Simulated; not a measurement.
Single-point calculation of HfS2

The run: single-point calculation of HfS2 (P-3m1, 3 atoms in the cell). Method and program: DFT, LDA, plane waves, PAW, no spin polarisation.

The structure derives from a Materials Project entry. Figures and captions count atoms from 1; the log counts them from 0 in places.

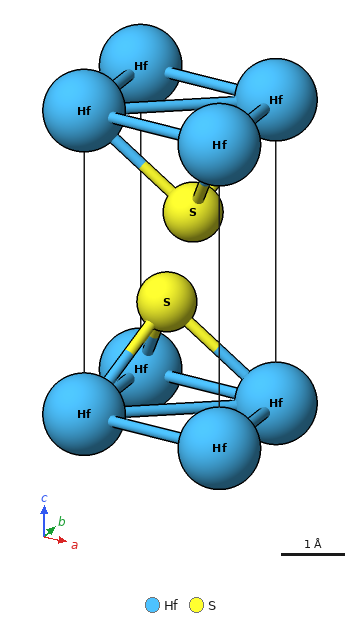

The structure (ball-and-stick view of the cell of the calculation, seen slightly off an axis).

Input file
```yaml
crystal:
  lattice:
    - [3.1695926739, 0.0, 0.0]
    - [-1.5847963369, 2.7449477753, 0.0]
    - [0.0, 0.0, 5.0264154008]
  atoms:
    - { symbol: Hf, position: [0.0, 0.0, 0.0] }
    - { symbol: S, position: [0.6666666667, 0.3333333333, 0.6912080174] }
    - { symbol: S, position: [0.3333333333, 0.6666666667, 0.3087919826] }
basis:
  ecutwfc: 420
kpoints:
  mp_grid: { grid: [12, 12, 8] }
hamiltonian:
  xc: lda
scf:
  occupations: { method: tetrahedron_uncorrected }
output:
  forces: true
  eigenvalues: true
  stress: true
```

Run as:
```bash
dft run input.yaml --threads 1 --pin off --max-ram 2560MiB --backend cpu --events-out ev --progress --plain --runs-dir out
```

Log
```
Engine: dft, aarch64-unknown-linux-gnu
Pseudopotentials: kind: paw
Pseudopotential: Hf, paw, valence charge 26, recommended cutoff 420 eV (normal), Hf.paw
Pseudopotential: S, paw, valence charge 6, recommended cutoff 420 eV (normal), S.paw
Functional definition: SPW92
  exchange = slater_x
  correlation = pw_c
Crystal: 3 atoms, lattice volume = 43.732 Å³
Basis set: ecut = 420 eV, 857 PW (Γ)
Bands: 23, of which v1, the nominal top of the filled ones, is band 19 counted from 1 (18 counted from 0)
Symmetry: 12 space group operations
Space group: P-3m1 (ITA 164), of the structure as read, at distance tolerance 3.5e-5 Å
k-points: 131 of 1152
Non-local potential: Hf, projectors of the file, l = 0: 3, l = 1: 2, l = 2: 2, l = 3: 3
Non-local potential: S, projectors of the file, l = 0: 2, l = 1: 2, l = 2: 2
PAW form: soft (Blöchl's): semilocal exchange-correlation on the pseudo side does not see the compensation charge
PAW frozen core: Hf, regenerated for the run's functional, and the local potential with it (the file was generated under x = pbe(κ = 0.804, μ = 0.2195149727645171), c = pbe(β = 0.06672455060314922))
PAW frozen core: S, regenerated for the run's functional, and the local potential with it (the file was generated under x = pbe(κ = 0.804, μ = 0.2195149727645171), c = pbe(β = 0.06672455060314922))
PAW one-centre angular grid: Hf, 590 points (default); XC on 64 Gauss nodes
PAW one-centre angular grid: S, 110 points (default); XC on 64 Gauss nodes
Initial density: superposition of atomic densities (neutral atoms: chi_scale 0, normalization atom), corrected by the library's trained network
Initial wavefunctions: pseudopotential atomic-orbital guess
Functional: x = slater, c = lda
SCF iter   1: F=—  HF=-17219.142173 eV  |F-HF|=—  |Δ(HF+E_count)|=         —  Δρ=6.99e-3  dr2=1.59e-2  ethr=1.77e-3  ⟨swp⟩=5.9  Hψ=13562  notcnv=0
preconditioner: auto → Kerker (q_TF=auto, 2.665 Å⁻¹)  [metal: no gap  n_scr=22 (ndim 8)  ℏωp=33.7 eV  f_vac=0.000]
SCF iter   2: F=—  HF=-17219.138070 eV  |F-HF|=—  |Δ(HF+E_count)|=   4.10e-3  Δρ=3.97e-3  dr2=4.21e-3  ethr=4.18e-5  ⟨swp⟩=2.0  Hψ=4942  notcnv=0
SCF iter   3: F=—  HF=-17219.137006 eV  |F-HF|=—  |Δ(HF+E_count)|=   1.06e-3  Δρ=6.14e-4  dr2=1.26e-4  ethr=1.11e-5  ⟨swp⟩=2.0  Hψ=5237  notcnv=0
SCF iter   4: F=—  HF=-17219.136834 eV  |F-HF|=—  |Δ(HF+E_count)|=   1.71e-4  Δρ=3.07e-4  dr2=5.17e-5  ethr=3.32e-7  ⟨swp⟩=3.0  Hψ=6406  notcnv=0
SCF iter   5: F=—  HF=-17219.136827 eV  |F-HF|=—  |Δ(HF+E_count)|=   7.59e-6  Δρ=8.95e-5  dr2=5.01e-6  ethr=1.36e-7  ⟨swp⟩=2.2  Hψ=4254  notcnv=0
SCF iter   6: F=—  HF=-17219.136826 eV  |F-HF|=—  |Δ(HF+E_count)|=   9.31e-7  Δρ=2.99e-5  dr2=1.06e-6  ethr=1.32e-8  ⟨swp⟩=2.1  Hψ=4513  notcnv=0
SCF iter   7: F=-17219.136826 eV  HF=-17219.136826 eV  |F-HF|=8.73e-9  |Δ(HF+E_count)|=   1.98e-7  Δρ=6.49e-6  dr2=2.03e-8  ethr=2.63e-10  ⟨swp⟩=3.2  Hψ=12755  notcnv=0
SCF 1 converged in 7 iterations: F = -17219.136826 eV  dr2 = 2.03e-8
  greatest PAW one-centre occupation: 0.998 electrons in one spin orbital (limit 2), on the Hf atom at site 0 (counted from 0), in its partial waves of l = 3
SCF converged after 7 iterations
Free energy (F): -17219.136826 eV
Harris-Foulkes:  -17219.136826 eV  (|F-HF|=8.73e-9)
Internal energy: -17219.136769 eV  (E = F + TS)
E sigma→0 (E₀):  -17219.136826 eV
Entropy (-TS):   -0.000057 eV (-0.019 meV/atom)
Fermi energy:    16.921826 eV
--- Per-component energies (eV) ---
  E_band       = 86.836802
  E_kinetic    = 660.236697
  E_local      = -6594.542126  (includes V_loc(G=0)·N_el)
  E_nonlocal   = -1170.861004
  E_hartree    = 3124.413120
  E_xc         = -499.072180
  E_vxc        = -453.701964  (∫ρ·V_xc dr)
  E_paw        = -7826.838925  (= ΣΔE_a)
  E_vpaw       = 1396.872476  (= ΣTr[D̂ρ^β])
  E_aug_tail   = 0.000002  (compensation charges beyond the density's cutoff)
  E_ewald      = -4915.235988
  E_core_change = 2.763638  (= ΣΔE_core)
  E_smearing   = -0.000057  (= −TS)
  E_closure    = -0.000000  (closes the sum)
  Σ components = -17219.136826   (vs F -17219.136826, Δ=0.00e0)
--- Forces (eV/Å), atoms counted from 1 ---
  atom   1  Hf     0.00000000    -0.00000000     0.00000000
  atom   2  S     -0.00000000    -0.00000000     0.25566483
  atom   3  S      0.00000000     0.00000000    -0.25566483
  max |Σ_I F_I| component: 1.85e-17 eV/Å
--- Stress (GPa, compression-positive) ---
       36.274691      -0.000000       0.000000
       -0.000000      36.274691      -0.000000
        0.000000       0.000000      35.448823
  P = ⅓ Tr σ = 35.9994 GPa (359.994 kbar)
--- Band table (eV; the first three rows and the last of 131) ---
  k-point 0: bands = ["-44.3011", "-13.3326", "-12.8667", "-12.8667", "0.7802", "4.8902", "5.7251", "5.7275", "5.7275", "5.7843", "5.7843", "5.8001", "5.9597", "9.1166", "13.9466", "13.9466", "17.4332", "17.4332", "17.9686", "18.1550", "19.0547", "19.0547", "20.9680"]
  k-point 1: bands = ["-44.3010", "-13.3342", "-12.8666", "-12.8666", "0.8781", "4.6613", "5.7223", "5.7273", "5.7273", "5.7844", "5.7844", "5.8001", "5.8589", "9.5243", "13.9927", "13.9927", "16.9391", "17.2227", "17.2227", "18.8668", "19.0018", "19.0018", "21.3016"]
  k-point 2: bands = ["-44.3010", "-13.3381", "-12.8666", "-12.8666", "1.1606", "4.0540", "5.7066", "5.7270", "5.7270", "5.7634", "5.7847", "5.7847", "5.8001", "10.4775", "14.1180", "14.1180", "15.6557", "16.7801", "16.7801", "18.8758", "18.8758", "19.2795", "22.1087"]
  k-point 130: bands = ["-44.2480", "-13.4141", "-13.4141", "-13.1249", "4.1369", "4.1369", "5.7108", "5.7570", "5.7570", "5.7703", "5.7854", "5.8381", "5.8381", "11.0731", "11.0731", "11.8656", "12.6412", "14.4572", "14.4572", "19.4108", "19.4108", "20.9939", "25.5448"]
```

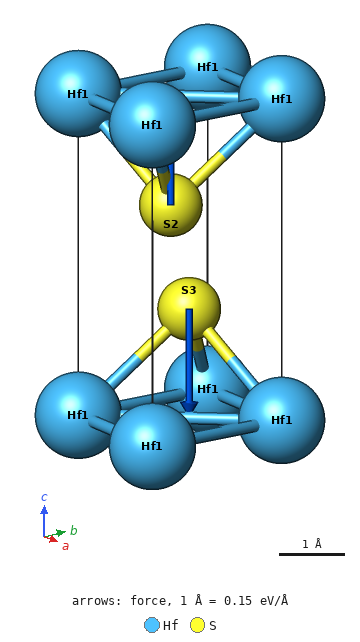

Forces on the atoms as blue arrows (ball-and-stick view of the cell of the calculation, seen slightly off an axis; atoms are numbered from 1 in the order of the input). The largest act on S2, S3 (0.26 eV/Å). The geometry is not a stationary point of this energy.

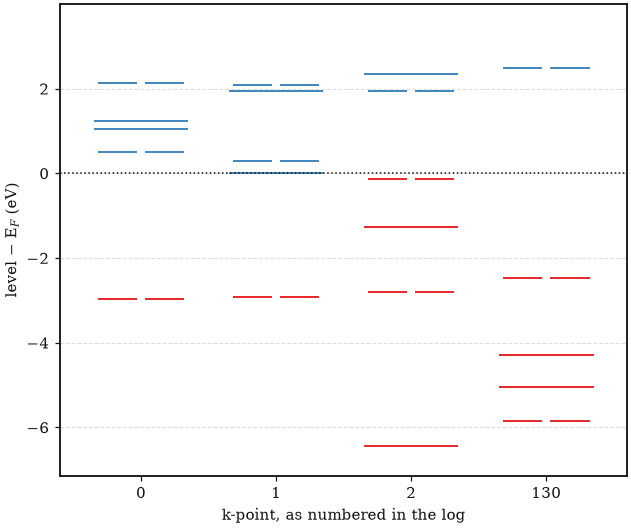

Kohn–Sham levels near the Fermi level (dotted) at the few k-points that the log prints; levels within 0.02 eV of each other stand side by side. The system is metallic on the full mesh.

Key numbers

| quantity | value |
| --- | --- |
| outcome | converged |
| space group (tolerance 0.01 Å) | P-3m1 (164) |
| electrons treated | 38 |
| free energy | −17219.1368 eV |
| Fermi energy | 16.922 eV |
| gap on the k-point mesh | none (metallic) |
| pressure | 36.00 GPa |
| largest force (length of the vector) | 0.256 eV/Å |
| hardware | 1 thread of Arm Neoverse V1, 24 GiB of memory available, shared host |
| wall time | 7 s |
| peak memory | 0.37 GiB |

Settings chosen away from the usual ones: scf.occupations.width removed; scf.occupations.method set to tetrahedron_uncorrected (from gaussian); hamiltonian.xc set to lda (from pbesol). Spin–orbit coupling is left out, which matters for Hf. The cell is under a pressure of 36 GPa at this level, so it is not at its equilibrium volume.
